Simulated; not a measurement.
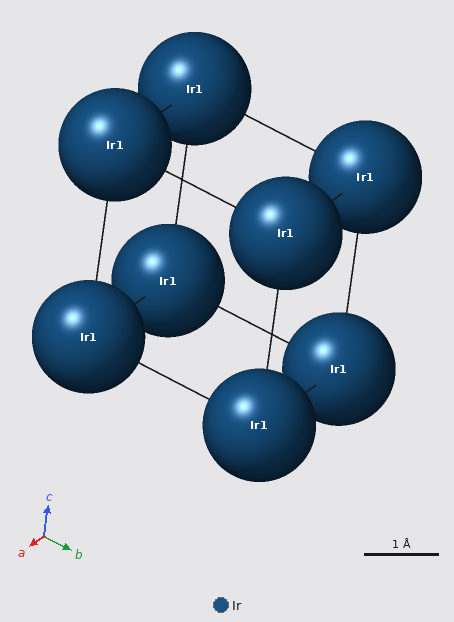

**Figure 1.** The structure as given in the input (spheres-only view of the reduced cell, seen slightly off an axis; atoms are numbered from 1 in the order of the input). An atom can appear more than once, as a periodic image.

## Single-point calculation, with input and output: Ir

Ir (1 atom in the cell), computed with DFT PBE, scalar-relativistic, plane waves, PAW, no spin polarisation.

The structure derives from an entry of the Crystallography Open Database. It belongs to a series of runs on one base structure; here: ratio of the length along z to the lengths across it x 0.707, volume and fractional coordinates fixed. Figures and captions count atoms from 1; the log counts them from 0 in places.

## The input
```yaml
crystal:
  lattice:
    - [0.0, 2.154898871, 1.5235135018]
    - [2.154898871, 0.0, 1.5235135018]
    - [2.154898871, 2.154898871, 0.0]
  atoms:
    - { symbol: Ir, position: [0.0, 0.0, 0.0] }
basis:
  ecutwfc: 420
kpoints:
  mp_grid: { grid: [24, 24, 24] }
hamiltonian:
  xc: pbe
scf:
  occupations: { method: gaussian, width: 0.15 }
output:
  forces: true
  stress: true
  eigenvalues: true
  write_density: true
  write_potential: true
  elf: true
  volumetric_format: npy
```

Machine: 1 thread of Intel Xeon @ 2.50GHz (Skylake/Cascade Lake), 189 GiB of memory available, shared host.

Launch command:
```bash
dft run input.yaml --threads 1 --pin off --max-ram 2560MiB --backend cpu --events-out ev --progress --plain --runs-dir out
```

## The program's output
```
Engine: dft, x86_64-unknown-linux-gnu
Pseudopotentials: kind: paw
Pseudopotential: Ir, paw, valence charge 17, recommended cutoff 420 eV (normal), Ir.paw
Functional definition: PBE
  parameter kappa = 0.804
  parameter beta = 0.06672455060314922
  exchange = pbe_x(kappa = kappa, mu = beta*pi^2/3)
  correlation = pbe_c(beta = beta)
Crystal: 1 atoms, lattice volume = 14.149 Å³
Basis set: ecut = 420 eV, 249 PW (Γ), exchange–correlation on 36×36×48 points (8 copies of the dense FFT grid, shifted against one another)
Bands: 13, of which v1, the nominal top of the filled ones, is band 9 counted from 1 (8 counted from 0)
Symmetry: 16 space group operations
Space group: I4/mmm (ITA 139), of the structure as read, at distance tolerance 2.4e-5 Å
k-points: 1063 of 13824
Non-local potential: Ir, projectors of the file, l = 0: 3, l = 1: 2, l = 2: 2, l = 3: 1
PAW form: soft (Blöchl's): semilocal exchange-correlation on the pseudo side does not see the compensation charge
PAW one-centre angular grid: Ir, 590 points (default); XC on 64 Gauss nodes
Initial density: superposition of atomic densities (neutral atoms: chi_scale 0, normalization atom), corrected by the library's trained network
Initial wavefunctions: pseudopotential atomic-orbital guess
Functional: x = pbe(κ = 0.804, μ = 0.2195149727645171), c = pbe(β = 0.06672455060314922)
SCF iter   1: F=—  HF=-11934.619735 eV  |F-HF|=—  |Δ(HF+E_count)|=         —  Δρ=5.34e-3  dr2=1.72e-3  ethr=1.77e-3  ⟨swp⟩=5.0  Hψ=66786  notcnv=0
preconditioner: auto → none  [metal: Δε(μ)=0.002 eV  Ē_g=14.026 eV  σ=0.150 eV  W_gap=0.01  n_scr=0 (ndim 8)  ℏωp=29.6 eV  f_vac=0.000  D(μ)=2.75/eV (n_scr^D=54)]
SCF iter   2: F=—  HF=-11934.619942 eV  |F-HF|=—  |Δ(HF+E_count)|=   2.07e-4  Δρ=2.39e-3  dr2=1.57e-4  ethr=1.01e-5  ⟨swp⟩=2.3  Hψ=26789  notcnv=0
SCF iter   3: F=—  HF=-11934.620148 eV  |F-HF|=—  |Δ(HF+E_count)|=   2.06e-4  Δρ=1.18e-3  dr2=3.63e-5  ethr=9.24e-7  ⟨swp⟩=2.1  Hψ=18718  notcnv=0
SCF iter   4: F=—  HF=-11934.620218 eV  |F-HF|=—  |Δ(HF+E_count)|=   7.05e-5  Δρ=2.45e-5  dr2=3.57e-8  ethr=2.14e-7  ⟨swp⟩=2.0  Hψ=17689  notcnv=0
iter 5 did not close the SCF: its close was put off for the readings that it lacked (scf_convergence_deferred on its scf_iter line)
SCF iter   5: F=-11934.620218 eV  HF=-11934.620218 eV  |F-HF|=5.89e-10  |Δ(HF+E_count)|=   3.20e-8  Δρ=7.49e-6  dr2=1.80e-9  ethr=2.10e-10  ⟨swp⟩=2.1  Hψ=22696  notcnv=0
SCF iter   6: F=-11934.620218 eV  HF=-11934.620218 eV  |F-HF|=3.46e-10  |Δ(HF+E_count)|=  1.64e-11  Δρ=2.81e-6  dr2=5.09e-10  ethr=1.06e-11  ⟨swp⟩=4.7  Hψ=67148  notcnv=0
SCF 1 converged in 6 iterations: F = -11934.620218 eV  dr2 = 5.09e-10
  greatest PAW one-centre occupation: 1.000 electrons in one spin orbital (limit 2), on the Ir atom at site 0 (counted from 0), in its partial waves of l = 0
SCF converged after 6 iterations
Free energy (F): -11934.620218 eV
Harris-Foulkes:  -11934.620218 eV  (|F-HF|=3.46e-10)
Internal energy: -11934.589315 eV  (E = F + TS)
E sigma→0 (E₀):  -11934.604766 eV
Entropy (-TS):   -0.030903 eV (-30.903 meV/atom)
Fermi energy:    25.573373 eV
--- Per-component energies (eV) ---
  E_band       = -79.634457
  E_kinetic    = 625.492163
  E_local      = -1067.350314  (includes V_loc(G=0)·N_el)
  E_nonlocal   = 73.522424
  E_hartree    = 410.921684
  E_xc         = -268.351974
  E_vxc        = -300.604850  (∫ρ·V_xc dr)
  E_paw        = -9223.919825  (= ΣΔE_a)
  E_vpaw       = -232.537535  (= ΣTr[D̂ρ^β])
  E_aug_tail   = 0.000062  (compensation charges beyond the density's cutoff)
  E_ewald      = -2484.903534
  E_smearing   = -0.030903  (= −TS)
  E_closure    = 0.000000  (closes the sum)
  Σ components = -11934.620218   (vs F -11934.620218, Δ=0.00e0)
--- Forces (eV/Å), atoms counted from 1 ---
  atom   1  Ir     0.00000000     0.00000000     0.00000000
  max |Σ_I F_I| component: 4.93e-32 eV/Å
--- Stress (GPa, compression-positive) ---
       22.244351       0.000000       0.000000
        0.000000      22.244351       0.000000
        0.000000       0.000000      22.127262
  P = ⅓ Tr σ = 22.2053 GPa (222.053 kbar)
--- Band table (eV; the first three rows and the last of 1063) ---
  k-point 0: bands = ["-66.8405", "-23.3436", "-23.3430", "-23.3430", "14.7168", "21.8416", "21.8431", "21.8431", "25.0062", "25.0089", "41.7672", "41.7672", "41.7706"]
  k-point 1: bands = ["-66.8393", "-23.3579", "-23.3480", "-23.3434", "14.7997", "21.8030", "21.8408", "21.9153", "24.9511", "25.0090", "41.8237", "41.8968", "41.9028"]
  k-point 2: bands = ["-66.8357", "-23.4000", "-23.3620", "-23.3433", "15.0436", "21.6897", "21.8293", "22.1327", "24.8023", "25.0166", "41.9660", "42.2591", "42.2805"]
  k-point 1062: bands = ["-66.7107", "-23.9317", "-23.9314", "-23.9314", "18.2413", "18.2416", "27.2136", "27.2136", "27.2144", "33.5144", "33.5144", "33.5191", "40.7862"]
```

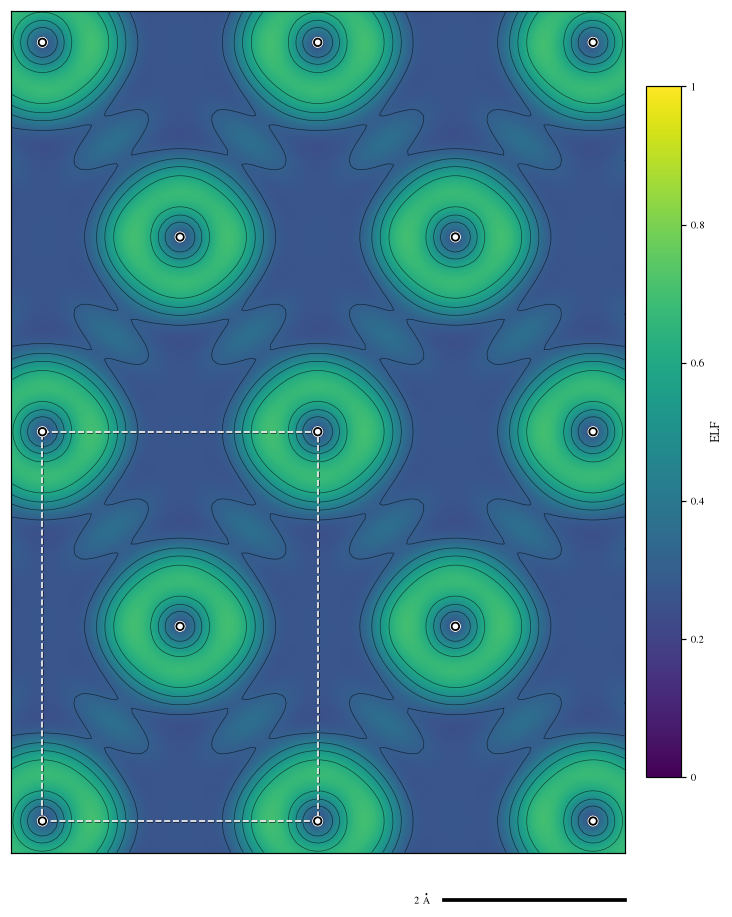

**Figure 2.** Electron localisation function on the (011) plane of the conventional cell. Circles mark the nuclei in the plane (Ir). Ir–Ir (2.64 Å): the ELF is about 0.35 at the midpoint, as expected for metallic bonding. The strong features right at Ir lie inside the PAW spheres (semicore, d or f shells) and say nothing about bonding. The plotted fields are those of the smooth pseudo-waves, so they aren't physical inside the PAW spheres.

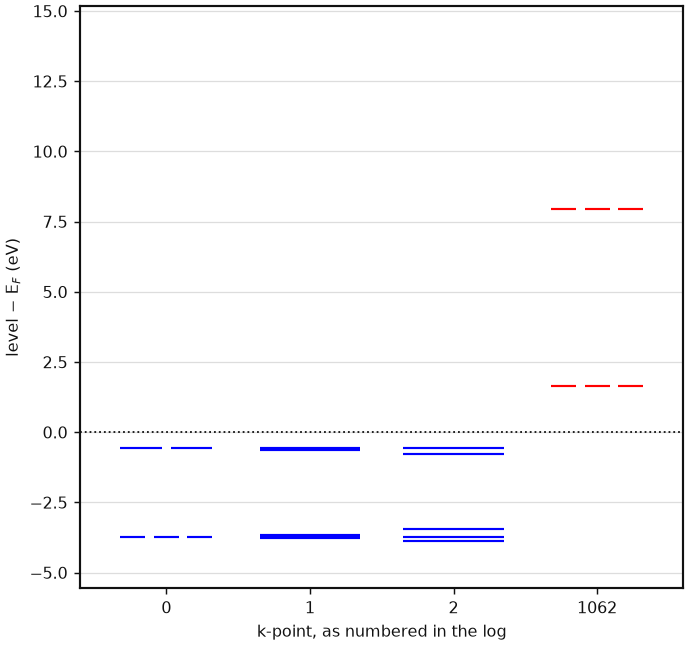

**Figure 3.** Kohn–Sham levels near the Fermi level (dotted) at the few k-points that the log prints; levels within 0.02 eV of each other stand side by side. The system is metallic on the full mesh.

## Summary

| quantity | value |
| --- | --- |
| outcome | converged |
| space group (tolerance 0.01 Å) | Im-3m (229) |
| electrons treated | 17 |
| free energy | −11934.6202 eV |
| Fermi energy | 25.573 eV |
| gap on the k-point mesh | none (metallic) |
| pressure | 22.21 GPa |
| largest force (length of the vector) | under 0.001 eV/Å |
| wall time | 30 s |
| peak memory | 0.47 GiB |

## Remarks

Spin–orbit coupling is left out, which matters for Ir. The cell is under a pressure of 22 GPa at this level, so it is not at its volume of zero pressure.
